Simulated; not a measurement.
Consider Pt.

```
CELL_PARAMETERS angstrom
2.19778 -2.19778 0.00000
2.19778 2.19778 0.00000
0.00000 0.00000 3.10766
ATOMIC_POSITIONS crystal
Pt 0.00000 0.00000 0.00000
Pt 0.50000 0.50000 0.50000
```

Space group Im-3m (the run itself found I4/mmm); computed pressure about 4 GPa in this cell.

Method: DFT PBEsol, scalar-relativistic, plane waves, PAW.

**What can the converged valence pseudo-density and electron localisation function tell about the bonding?**

Pt–Pt (2.69 Å): the density is about 0.43 e/Å³ at the midpoint; the ELF is about 0.30 at the midpoint: no localised pair shows between them.

**Does the calculation give a band gap?**

It is metallic or semimetallic at this level of theory: no gap opens.

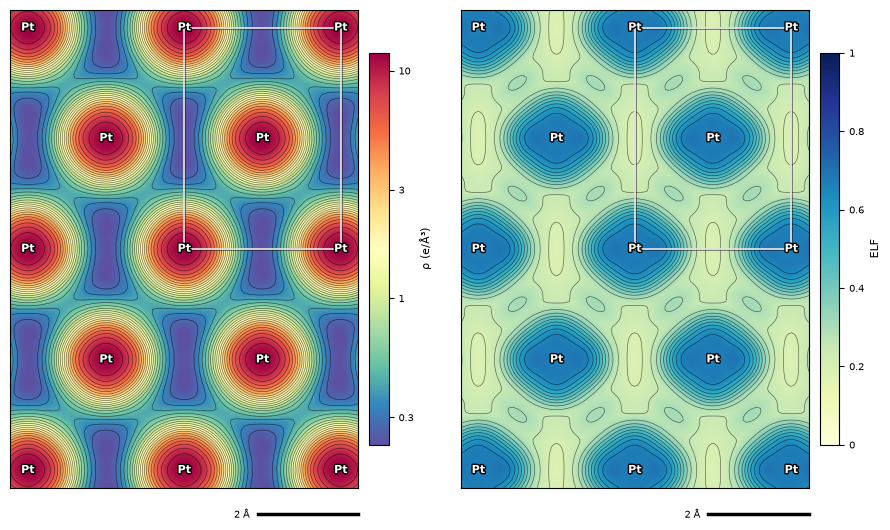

Computed valence pseudo-density and electron localisation function on the (101) plane of the conventional cell, in this order. 

A run of the PBEsol single point behind this needed 14 s on one thread of Arm Neoverse V2, with a peak memory of 0.43 GiB. The host was shared, so the time is rough. The program was a development build.
